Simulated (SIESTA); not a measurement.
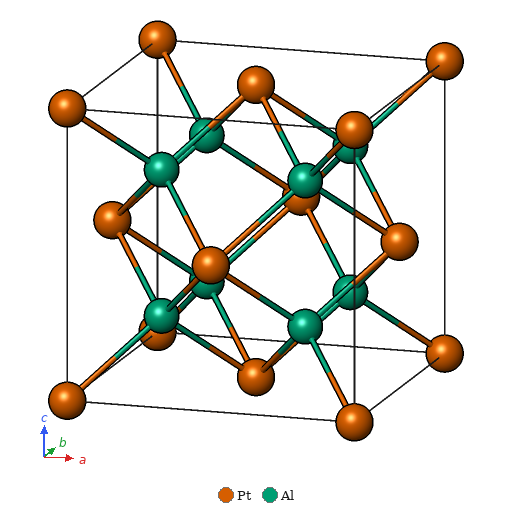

System: Al₂Pt, space group Fm-3m (No. 225). The picture shows the conventional cell.

The given structure:
```xyz
3
Lattice="0.0000 2.9550 2.9550 2.9550 0.0000 2.9550 2.9550 2.9550 0.0000" Properties=species:S:1:pos:R:3 pbc="T T T"
Pt    0.0000    0.0000    0.0000
Al    4.4325    4.4325    4.4325
Al    1.4775    1.4775    1.4775
```

Method: DFT in numerical atomic orbitals with pseudopotentials, no spin polarisation; energies at scaled volumes of the given cell, shape and fractions fixed, counted from the fit's minimum, third-order Birch-Murnaghan fit (SIESTA 5.4.2). Level: PBE.

- k mesh: 8×8×8
- occupations: Fermi–Dirac
- smearing width: 0.05 eV
- potentials: PseudoDojo 0.4 standard, converted to PSML, two zetas on semicore shells
- program settings: basis DZP, mesh cutoff 800 Ry

What does the calculation give for the energy and pressure against volume? The volume takes the values 16.17, 16.51, 16.86, 17.20, 17.55, 17.89, 18.23 Å³/atom.

A third-order Birch–Murnaghan fit gives V0 = 17.64 Å³/atom, B0 = 128 GPa and B′ = 5.0. The energy is 58.23 meV/atom at volume 16.17 Å³/atom and 7.47 meV/atom at 18.23 Å³/atom; the lowest computed point is at volume 17.55 Å³/atom (0.20 meV/atom). The pressure falls from 13.71 GPa at volume 16.17 Å³/atom to −3.92 GPa at 18.23 Å³/atom, and changes sign near 17.65 Å³/atom.

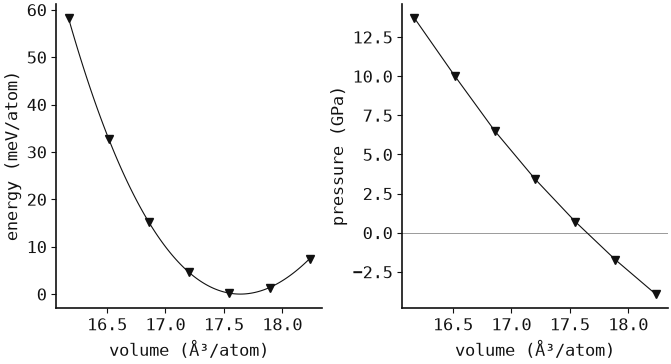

Keep in mind: mulliken charges mean little with such far-reaching orbitals; short basis over semicore shells; spin-orbit coupling left out, heavy elements.

The PBE equation of state behind this (3 atoms in its input) took 16 min of wall time on one thread of Arm Neoverse V1. The host was shared with other jobs, which can slow a run.
